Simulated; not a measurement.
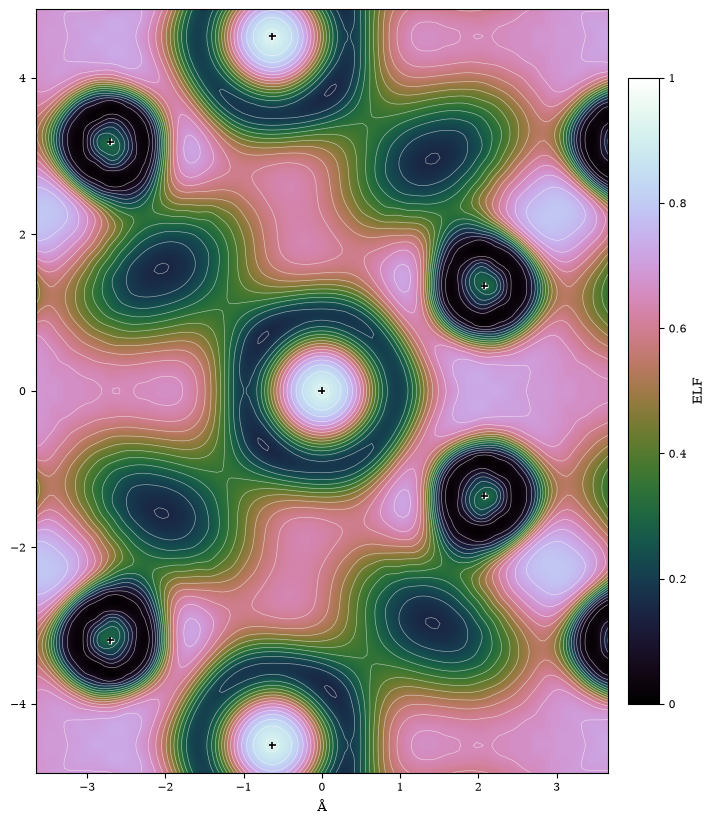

The electron localisation function on a plane through atoms (crosses mark nuclei in the plane).

Method: DFT PBEsol, scalar-relativistic, plane waves, PAW.

Candidates:
A. AlCu4, a = 5.97 Å, b = 5.97 Å, c = 5.97 Å, α = 90.00°, β = 90.00°, γ = 90.00°. Space group P2₁3; a structure from a database of computed crystals, not necessarily the ambient phase; changed on purpose from its base cell (volume × 0.88, shape and atoms relaxed); computed pressure about 26 GPa in this cell; computed without spin polarisation.
B. Ta2O5, a = 6.20 Å, b = 7.33 Å, c = 3.79 Å, α = 90.00°, β = 90.00°, γ = 90.00°. Space group Pbam; a structure from a database of computed crystals, not necessarily the ambient phase.
C. MnAl6, a = 7.72 Å, b = 6.62 Å, c = 9.06 Å, α = 90.00°, β = 90.00°, γ = 90.00°. Space group Cmcm; a structure from a database of computed crystals, not necessarily the ambient phase; changed on purpose from its base cell (volume × 1.10, shape and atoms relaxed); computed pressure about −8 GPa in this cell; computed without spin polarisation.

Question: Which system is this?

Answer: Candidate C: MnAl6 on the (100) plane of the conventional cell, which holds Mn and Al. Mn–Al (2.47 Å): the ELF is about 0.45 at the midpoint.

Wall time of the runs: PBEsol fixed-volume relaxation (14 atoms), 24 s; PBEsol relaxation (20 atoms), 79 s; PBEsol cell relaxation (14 atoms), 3.6 min. They ran on 4 threads of virtual AMD Turin (Zen 5). This isn't a like-for-like benchmark. The hosts were shared, and the program was a development build.
